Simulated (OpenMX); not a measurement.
InN

```
In N
1.0
     5.00539    0.00000    0.00000
     0.00000    0.00000   -5.00539
     0.00000    5.00539    0.00000
In N
4 4
Direct
  0.50000 0.50000 0.00000
  0.00000 0.50000 0.50000
  0.00000 0.00000 0.00000
  0.50000 0.00000 0.50000
  0.75000 0.75000 0.25000
  0.25000 0.75000 0.75000
  0.25000 0.25000 0.25000
  0.75000 0.25000 0.75000
```

Space group F-43m; a structure from a database of computed crystals, not necessarily the ambient phase; computed pressure about 7 GPa in this cell.

All numbers below come from OpenMX 3.8.5, OpenMX Kohn-Sham DFT of a periodic cell, PBE, OpenMX 2013 PBE set.

Q: What will maps of the valence pseudo-density show?

A: In–N (2.17 Å): ρ is about 0.53 e/Å³ halfway.

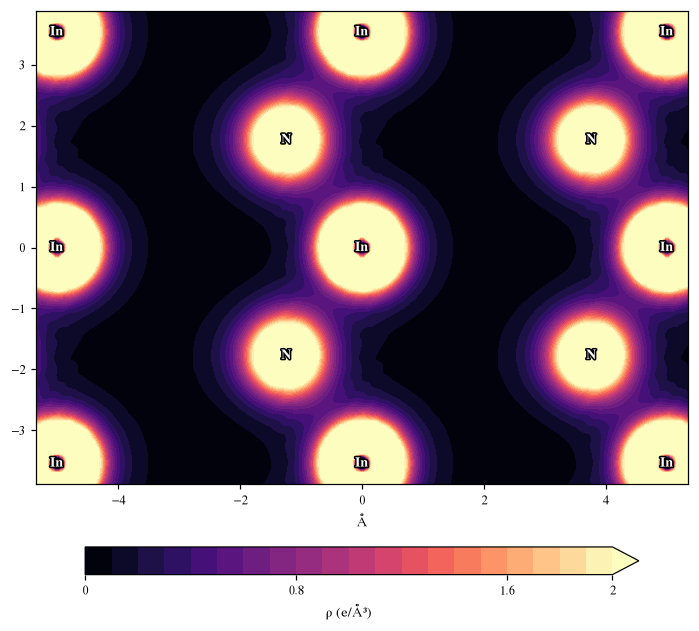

Computed valence pseudo-density on the (110) plane of the conventional cell. 

Timing: the PBE single point behind this (2 atoms in its input) took 86 s of wall time on one thread of Arm Neoverse V1. Launch command: `openmx InN.dat -nt 1 > InN.std`. The host was shared with other jobs.
